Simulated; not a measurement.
Here is a crystal structure:

```cif
data_structure
_symmetry_space_group_name_H-M 'P -6 m 2'
_symmetry_Int_Tables_number 187
_cell_length_a 3.1459
_cell_length_b 3.1459
_cell_length_c 29.2013
_cell_angle_alpha 90.000
_cell_angle_beta 90.000
_cell_angle_gamma 120.000
_cell_volume 250.28
loop_
_atom_site_label
_atom_site_type_symbol
_atom_site_symmetry_multiplicity
_atom_site_Wyckoff_symbol
_atom_site_fract_x
_atom_site_fract_y
_atom_site_fract_z
_atom_site_occupancy
W1 W 1 f 0.66667 0.33333 0.50000 1
W2 W 2 h 0.33333 0.66667 0.71727 1
S1 S 2 i 0.66667 0.33333 0.77092 1
S2 S 2 i 0.66667 0.33333 0.33642 1
S3 S 2 h 0.33333 0.66667 0.55368 1
```

### What does this file describe?

The stoichiometry is WS2. One cell contains 3 W, 6 S, 9 atoms in all. W is coordinated by six S in a trigonal prismatic arrangement at 2.40 Å. About every S there are three W in a trigonal pyramidal arrangement at 2.40 Å. Some metal-metal contacts may not be counted. The contacts within bonding distance build WS2 layers parallel to (001).

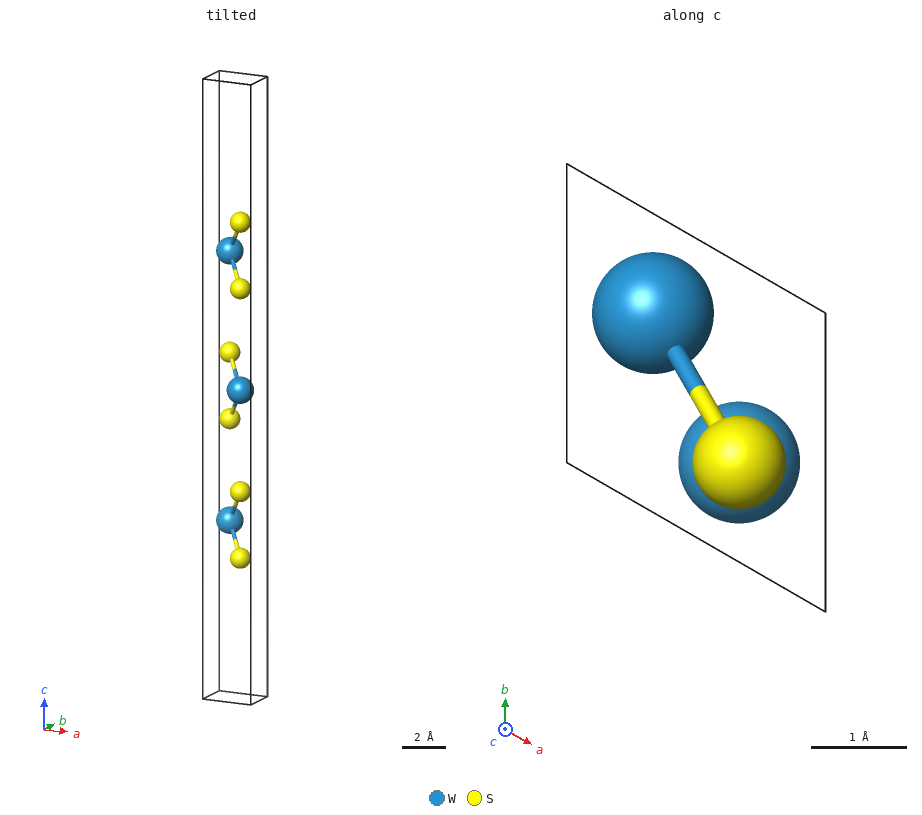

A ball-and-stick rendering, viewed slightly off an axis and along the c axis. The lines enclose the simulation cell; boundary atoms appear with their images. Colours: tungsten blue, sulfur yellow.

The structure was taken from a structure listed in the Materials Project. Later steps of the study changed the cell or its atoms. The atoms were relaxed in a fixed cell with DFT PBEsol, scalar-relativistic, plane waves, PAW.

Time and hardware: the PBEsol relaxation behind this (9 atoms in its input) took 35 s of wall time on 2 threads of Intel Xeon 6975P-C (Granite Rapids), with a peak memory of 0.62 GiB. Command: `dft run input.yaml --threads 2 --pin off --max-ram 5120MiB --backend cpu --events-out ev --progress --plain --runs-dir out`. The host was shared, and the program was a development build.
